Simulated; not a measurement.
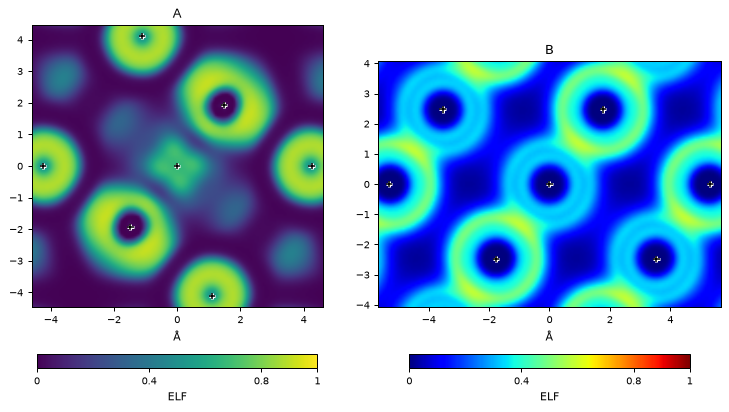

The ELF of 2 systems, each on a plane through atoms (crosses mark nuclei in the plane).

Level of theory: DFT PBEsol, scalar-relativistic, plane waves, PAW.

System 1: SnSb, the (110) plane of the conventional cell. Space group R-3m; a generated structure, not necessarily the stable one; computed without spin polarisation.

System 2: K2PtBr4, the (111) plane of the conventional cell. Space group P4/mmm; a cell that goes back to a database of computed crystals (as listed there, or changed since), not necessarily the ambient phase.

```cif
data_structure
_symmetry_space_group_name_H-M 'P 1'
_symmetry_Int_Tables_number 1
_cell_length_a 7.3117
_cell_length_b 7.3117
_cell_length_c 4.3354
_cell_angle_alpha 90.000
_cell_angle_beta 90.000
_cell_angle_gamma 90.000
_cell_volume 231.77
loop_
_atom_site_label
_atom_site_type_symbol
_atom_site_fract_x
_atom_site_fract_y
_atom_site_fract_z
_atom_site_occupancy
K1 K 0.00000 0.50000 0.50000 1
K2 K 0.50000 0.00000 0.50000 1
Pt1 Pt 0.00000 0.00000 0.00000 1
Br1 Br 0.76477 0.76477 0.00000 1
Br2 Br 0.23523 0.23523 0.00000 1
Br3 Br 0.76477 0.23523 0.00000 1
Br4 Br 0.23523 0.76477 0.00000 1
```

> Which map belongs to which system?

Panel A is system 2, K2PtBr4: the plane holds K, Pt and Br. Pt–Br (2.43 Å): the ELF is about 0.40 at the midpoint. Panel B is system 1, SnSb: the plane holds Sn and Sb. Sn–Sb (3.04 Å): the ELF is about 0.55 at the midpoint.

Time and hardware: of two timed runs behind this (PBEsol cell relaxation; inputs of 6 to 7 atoms), the shorter needed 22 s of wall time and the longer 3.3 min, on 1 to 4 threads of Arm Neoverse V1. Launch command of the longer: `dft run input.yaml --threads 1 --pin off --max-ram 2560MiB --backend cpu --events-out ev --progress --plain --runs-dir out`. The hosts were shared, and the program was a development build.
